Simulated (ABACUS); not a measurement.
# Energy of ZrS along an even scaling of the cell

System: ZrS (2 atoms in the cell).
Method: Kohn-Sham DFT of a periodic cell, PBE, PseudoDojo NC SR 0.4.1 PBE standard, no spin polarisation (ABACUS 3.10.1).

The 7 runs differ only in the geometry, by an even scaling of the cell at fixed fractional positions. The structure derives from an entry of the Crystallography Open Database.

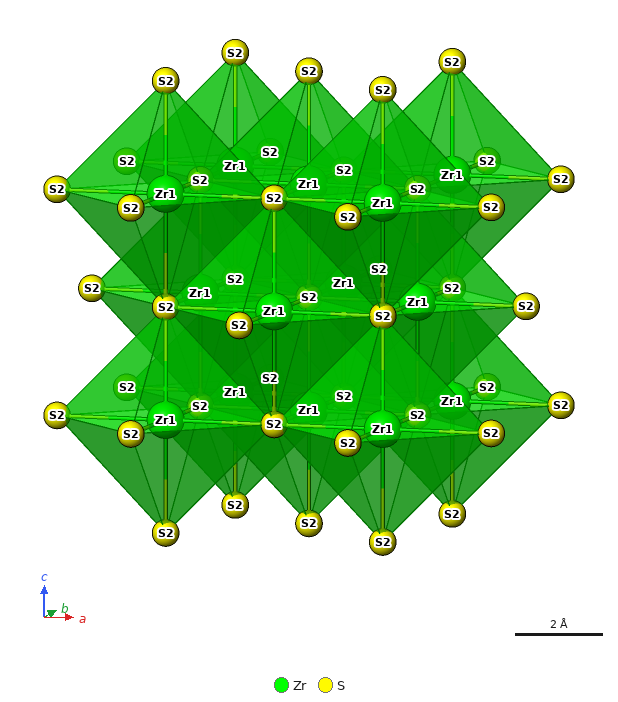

Figure 1. The structure of run 4 (polyhedral view of the cell 4 times as large as that of the calculation, set on its symmetry axes, seen slightly off an axis; polyhedra are completed across the faces of the cell; atoms are numbered from 1 in the order of the input).

## The input of run 4
```
INPUT_PARAMETERS
suffix              ZrS
calculation         scf
basis_type          pw
pseudo_dir          ./
symmetry            1
dft_functional      pbe
ecutwfc             66
pseudo_rcut         10
nspin               1
nbands              13
ks_solver           dav
smearing_method     fd
smearing_sigma      0.00367493
scf_thr             1e-08
scf_nmax            100
mixing_type         broyden
mixing_beta         0.7
cal_force           1
cal_stress          1
kpar                4
```

## File STRU of run 4
```
ATOMIC_SPECIES
Zr 91.2240 Zr.upf
S 32.0600 S.upf

LATTICE_CONSTANT
1.8897261246

LATTICE_VECTORS
0.0000000000 2.6250000000 2.6250000000
2.6250000000 0.0000000000 2.6250000000
2.6250000000 2.6250000000 0.0000000000

ATOMIC_POSITIONS
Direct

Zr
0.0
1
0.0000000000 0.0000000000 0.0000000000 1 1 1

S
0.0
1
0.5000000000 0.5000000000 0.5000000000 1 1 1
```

## File KPT of run 4
```
K_POINTS
0
Gamma
9 9 9 0 0 0
```

Command:
```bash
OMP_NUM_THREADS=1 mpirun -np 4 abacus > log
```

Run 3 differs from it as follows:
```diff
-0.0000000000 2.6250000000 2.6250000000
-2.6250000000 0.0000000000 2.6250000000
-2.6250000000 2.6250000000 0.0000000000
+0.0000000000 2.6073820195 2.6073820195
+2.6073820195 0.0000000000 2.6073820195
+2.6073820195 2.6073820195 0.0000000000
```

## Results, with one run withheld

| run | volume per atom (Å³) | free energy per atom, from the lowest run given (meV) | pressure (GPa) |
| --- | --- | --- | --- |
| 1 | 17.003 | 18.34 | 7.45 |
| 2 | 17.364 | 5.34 | 4.11 |
| 3 | 17.726 | ? | ? |
| 4 | 18.088 | 0.00 | −1.56 |
| 5 | 18.450 | 6.24 | −3.95 |
| 6 | 18.811 | 17.59 | −6.09 |
| 7 | 19.173 | 33.51 | −8.00 |

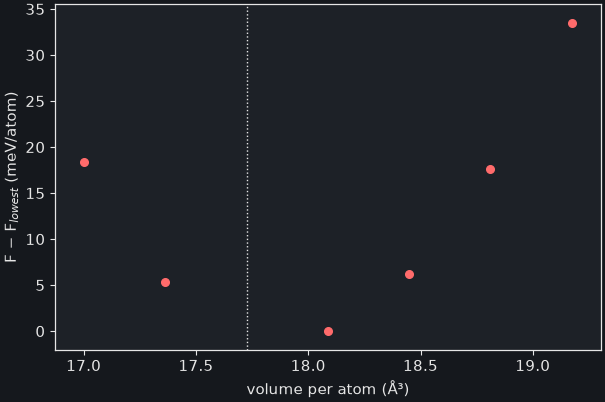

Figure 2. Free energy per atom of the runs given; the dotted line marks run 3.

Estimate the energy of run 3 from the others.

A cubic polynomial in V^(−2/3) (the Birch–Murnaghan form), fitted to the 6 runs given, misses them by at most 0.01 meV per atom. With x = V^(−2/3) − 0.14495 Å⁻², it reads F = 0.33394 − 2078.2 x + 7.7731e+05 x² + 1.493e+06 x³ (meV per atom). At run 3 it gives −0.53 meV per atom, and the run itself gives −0.53. The slope of the fit gives a pressure −dF/dV of 1.13 GPa there, and the run prints 1.12 GPa. The fit has its minimum at 17.874 Å³ per atom, where V d²F/dV² gives 134 GPa: the bulk modulus at this level, since symmetry fixes the shape and the positions.

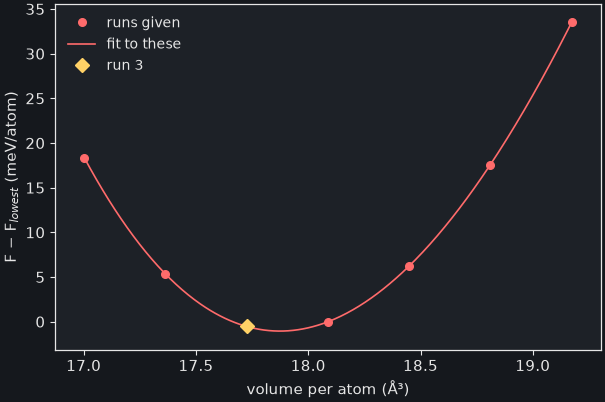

Figure 3. The fit and the withheld run.

## Some lines of the output (run 3)
```
[...]
                          Volume (Bohr^3) = 239.244
                             Volume (A^3) = 35.4522
 E_Fermi        1.1110804811         15.1170254802
 E_Fermi        1.0931235988         14.8727095617
 E_Fermi        1.1009971042         14.9798340989
 E_Fermi        1.1010882145         14.9810737179
 E_Fermi        1.1011031431         14.9812768325
 E_Fermi        1.1011216294         14.9815283504
 E_KS(sigma->0) -123.5181478785      -1680.5506175549
 E_Fermi        1.1011315864         14.9816638228
 final etot is -1680.556393 eV
 EFERMI = 14.981663823 eV
 TOTAL-PRESSURE: 11.182516 KBAR
 !FINAL_ETOT_IS -1680.5563930169560081 eV
```

Run times: 7 timed runs behind this (PBE equation of state; inputs of 2 atoms) needed 3.6 to 4.8 s of wall time each (median 4.5 s), on 4 MPI ranks of Intel Xeon 6975P-C (Granite Rapids). The hosts were shared with other jobs, which can slow a run.
